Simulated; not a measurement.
# GaAs: band-structure calculation (part 2 of 2)

GaAs (P6₃mc, 4 atoms in the cell); DFT, PBE0, plane waves, PAW, no spin polarisation; cutoff 420 eV, 6×6×4 k-mesh, fixed occupations. The structure derives from a Materials Project entry. The geometry comes from this level: r2SCAN.

Geometry of the input (Å; fractional positions):
```
3.9949  0.0000  0.0000
-1.9975  3.4597  0.0000
0.0000  0.0000  6.5830
Ga 0.3333  0.6667  1.0000
Ga 0.6667  0.3333  0.5000
As 0.3333  0.6667  0.3740
As 0.6667  0.3333  0.8740
```

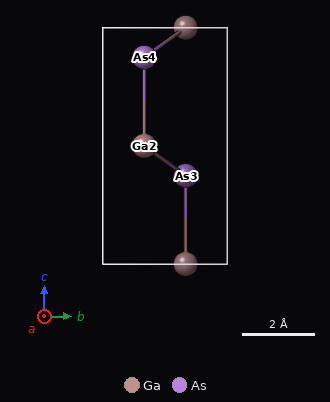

Fig. 1: The structure (ball-and-stick view of the cell of the calculation, along the a axis; atoms are numbered from 1 in the order of the input).

Output, continued:
```
--- Band table (eV; the first three rows and the last of 21) ---
  k-point 0: bands = ["-31.2616", "-31.2612", "-31.2575", "-31.2575", "-31.2571", "-31.2571", "-31.2474", "-31.2474", "-31.2469", "-31.2469", "-10.2031", "-10.1524", "-10.1489", "-10.1489", "-10.1370", "-10.1370", "-10.0789", "-10.0789", "-10.0688", "-10.0688", "-6.6654", "-4.7702", "0.0561", "6.0913", "6.0913", "7.2934", "7.4753", "7.4753", "9.4115", "9.5248", "12.3951", "12.3951", "12.8175"]
  k-point 1: bands = ["-31.2616", "-31.2613", "-31.2574", "-31.2574", "-31.2571", "-31.2571", "-31.2473", "-31.2473", "-31.2470", "-31.2470", "-10.1958", "-10.1600", "-10.1474", "-10.1474", "-10.1390", "-10.1390", "-10.0772", "-10.0772", "-10.0701", "-10.0701", "-6.4728", "-5.1917", "0.8926", "5.3069", "6.2524", "6.2524", "7.2138", "7.2138", "9.7366", "10.6740", "12.6436", "12.6436", "12.9194"]
  k-point 2: bands = ["-31.2614", "-31.2614", "-31.2573", "-31.2573", "-31.2573", "-31.2573", "-31.2472", "-31.2472", "-31.2472", "-31.2472", "-10.1779", "-10.1779", "-10.1435", "-10.1435", "-10.1435", "-10.1435", "-10.0734", "-10.0734", "-10.0734", "-10.0734", "-5.9286", "-5.9286", "2.8448", "2.8448", "6.6866", "6.6866", "6.6866", "6.6866", "10.3202", "10.3202", "13.2647", "13.2647", "13.2647"]
  k-point 20: bands = ["-31.2608", "-31.2608", "-31.2571", "-31.2571", "-31.2570", "-31.2570", "-31.2468", "-31.2468", "-31.2467", "-31.2467", "-10.2149", "-10.2149", "-10.1240", "-10.1240", "-10.1228", "-10.1228", "-10.0765", "-10.0765", "-10.0763", "-10.0763", "-4.1059", "-4.1059", "0.0684", "0.0684", "3.2058", "3.2058", "5.5523", "5.5523", "10.9147", "10.9147", "13.6286", "13.6286", "15.4113"]
```

File bands.tsv:
```
# k_distance	band_0	band_1	band_2	band_3	band_4	band_5	band_6	band_7	band_8	band_9	band_10	band_11	band_12	band_13	band_14	band_15	band_16	band_17	band_18	band_19	band_20	band_21	band_22	band_23	band_24	band_25	band_26	band_27	band_28	band_29	band_30	band_31	band_32
# fermi_ev = 7.475297
# lock_threshold_ev = 1e-6
# [0, 0, 0] at k_distance = 0.000000
# [0.5, 0, 0] at k_distance = 0.908055
# [0.3333333333, 0.3333333333, 0] at k_distance = 1.432321
# [0, 0, 0.5] at k_distance = 2.584348
# [0.5, 0, 0.5] at k_distance = 3.492403
# [0.3333333333, 0.3333333333, 0.5] at k_distance = 4.016669
# levels_relative_to = fermi_ev
# free_energy_ev = -17283.143603
# largest_residual_norms_ev = 2.094e-4 2.102e-4 2.368e-4 3.245e-4 3.469e-4 3.472e-4 2.130e-4 2.023e-4 2.855e-4 2.859e-4 1.024e-3 7.300e-4 8.527e-4 8.538e-4 1.510e-3 1.512e-3 1.188e-3 1.189e-3 1.241e-3 1.400e-3 2.453e-4 3.820e-4 1.066e-3 5.531e-4 6.033e-4 6.058e-4 6.057e-4 8.794e-4 1.454e-3 8.814e-4 1.577e-3 1.579e-3 1.576e-3
0.000000	-38.736888	-38.736509	-38.732793	-38.732793	-38.732373	-38.732373	-38.722713	-38.722713	-38.722205	-38.722205	-17.678407	-17.627744	-17.624177	-17.624177	-17.612266	-17.612266	-17.554188	-17.554188	-17.544138	-17.544138	-14.140724	-12.245508	-7.419167	-1.384025	-1.384025	-0.181904	0.000000	0.000000	1.936200	2.049539	4.919769	4.919769	5.342203
0.908055	-38.736158	-38.736130	-38.732951	-38.732489	-38.732397	-38.731730	-38.722576	-38.722431	-38.721882	-38.721512	-17.705051	-17.681000	-17.609212	-17.607699	-17.588062	-17.585751	-17.564943	-17.555563	-17.546980	-17.538100	-12.281566	-11.406404	-7.552264	-6.406808	-4.560173	-3.014396	-2.651227	-1.356478	2.590718	3.757776	5.150914	6.033066	7.156546
1.432321	-38.736004	-38.736004	-38.732659	-38.732484	-38.732484	-38.731892	-38.722200	-38.722087	-38.722087	-38.721836	-17.692347	-17.692347	-17.612188	-17.594325	-17.594325	-17.590102	-17.555506	-17.553820	-17.553820	-17.543995	-11.636319	-11.636319	-6.885639	-6.885639	-5.032584	-3.394170	-3.394170	-3.141599	3.448201	6.455983	6.455983	8.085081	8.085081
2.584348	-38.736707	-38.736707	-38.732598	-38.732598	-38.732598	-38.732598	-38.722471	-38.722471	-38.722471	-38.722471	-17.653224	-17.653224	-17.618832	-17.618832	-17.618832	-17.618832	-17.548697	-17.548697	-17.548697	-17.548697	-13.403939	-13.403939	-4.630460	-4.630460	-0.788670	-0.788670	-0.788670	-0.788670	2.844885	2.844885	5.789382	5.789382	5.789382
3.492403	-38.736205	-38.736205	-38.732666	-38.732666	-38.732052	-38.732052	-38.722492	-38.722492	-38.721708	-38.721708	-17.691930	-17.691930	-17.601092	-17.601092	-17.597164	-17.597164	-17.557153	-17.557153	-17.543380	-17.543380	-11.854482	-11.854482	-7.425332	-7.425332	-2.408457	-2.408457	-2.319886	-2.319886	2.582619	2.582619	4.268132	4.268132	8.501315
4.016669	-38.736077	-38.736077	-38.732428	-38.732428	-38.732268	-38.732268	-38.722082	-38.722082	-38.722036	-38.722036	-17.690190	-17.690190	-17.599302	-17.599302	-17.598133	-17.598133	-17.551820	-17.551820	-17.551595	-17.551595	-11.581153	-11.581153	-7.406857	-7.406857	-4.269484	-4.269484	-1.922993	-1.922993	3.439361	3.439361	6.153319	6.153319	7.935993
```

File rho_z.tsv:
```
# z_ang	rho[e/angstrom^3]
# format = dft-planar-average/11
# lattice	3.994908859	0.000000000	0.000000000
# lattice	-1.997454429	3.459692557	0.000000000
# lattice	0.000000000	0.000000000	6.583033369
# sites	4
# site	31	-0.000000000	2.306461705	6.583339349
# site	31	1.997454429	1.153230852	3.291822664
# site	33	-0.000000000	2.306461705	2.461748501
# site	33	1.997454429	1.153230852	5.753265185
0.000000	1.408204e0
0.146290	1.138739e0
0.292579	6.743615e-1
0.438869	3.487011e-1
0.585159	1.994010e-1
0.731448	1.372138e-1
0.877738	1.089907e-1
1.024027	9.776756e-2
1.170317	9.754334e-2
1.316607	1.058491e-1
1.462896	1.224769e-1
1.609186	1.493439e-1
1.755476	1.986973e-1
1.901765	3.064012e-1
2.048055	5.280523e-1
2.194344	8.751060e-1
2.340634	1.223252e0
2.486924	1.359978e0
2.633213	1.210033e0
2.779503	9.517481e-1
2.925793	8.640045e-1
3.072082	1.079081e0
3.218372	1.373646e0
3.364661	1.323580e0
3.510951	9.041296e-1
3.657241	4.854899e-1
3.803530	2.576442e-1
3.949820	1.619999e-1
4.096110	1.203586e-1
4.242399	1.017468e-1
4.388689	9.649247e-2
4.534979	1.006846e-1
4.681268	1.130864e-1
4.827558	1.342752e-1
4.973847	1.696498e-1
5.120137	2.418832e-1
5.266427	3.999781e-1
5.412716	6.898980e-1
5.559006	1.062482e0
5.705296	1.328747e0
5.851585	1.314884e0
5.997875	1.076431e0
6.144164	8.719922e-1
6.290454	9.378806e-1
6.436744	1.244928e0
```

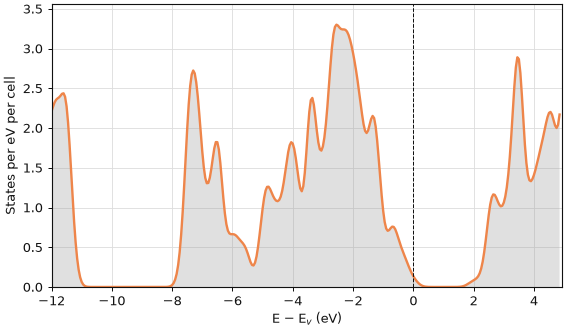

Fig. 2: Density of states (the curve is built from the levels of the k mesh with Gaussians 0.4 eV wide, which also blur the band edges), with energies from the valence-band top. There is a gap of 1.94 eV on the k-point mesh. Small ripples come from the finite k-point mesh.

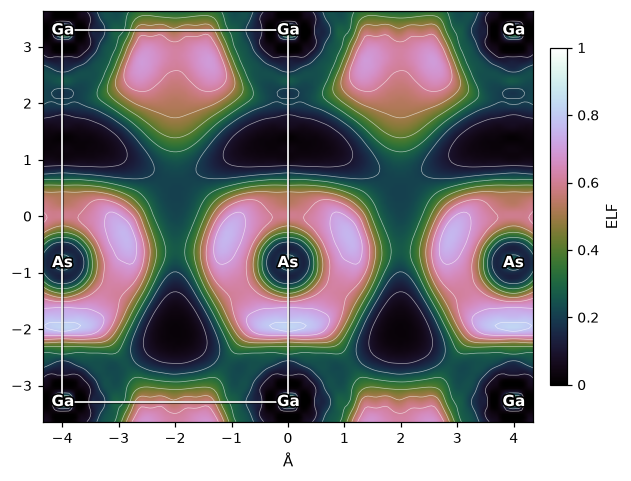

Fig. 3: ELF on the (010) plane of the conventional cell. The plane passes through Ga and As nuclei. Ga–As (2.46 Å): the ELF peaks at about 0.85 between the atoms, which marks a covalent bond. In a PAW calculation such maps are meaningful between the atoms, not at the nuclei.

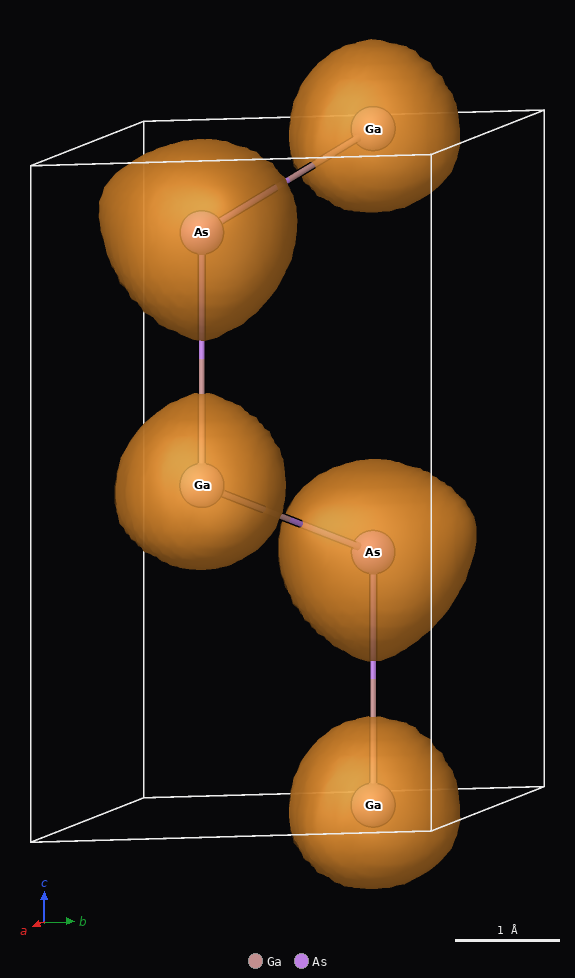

Fig. 4: Isosurface of the valence pseudo-density at 0.6 e/Å³ (orange), seen slightly off an axis. Sticks mark near contacts. The outline is the cell set on symmetry axes. At this value the density breaks into separate islands; it holds about 75 % of the electrons treated as valence (semicore included). It is pinched off along the Ga–As (2.45 Å) contacts. On the grid the lowest density along these lines, outside the cores, is 0.48 e/Å³ (Ga–As, 2.45 Å).

Run time: the PBE0 single point behind this (4 atoms in its input) took 5.8 min of wall time on 2 threads of Arm Neoverse N1, with a peak memory of 1.9 GiB. Launch command: `dft run input.yaml --threads 2 --pin off --max-ram 2211MiB --backend cpu --events-out ev --progress --plain --runs-dir out`. The host was shared, and the program was a development build.
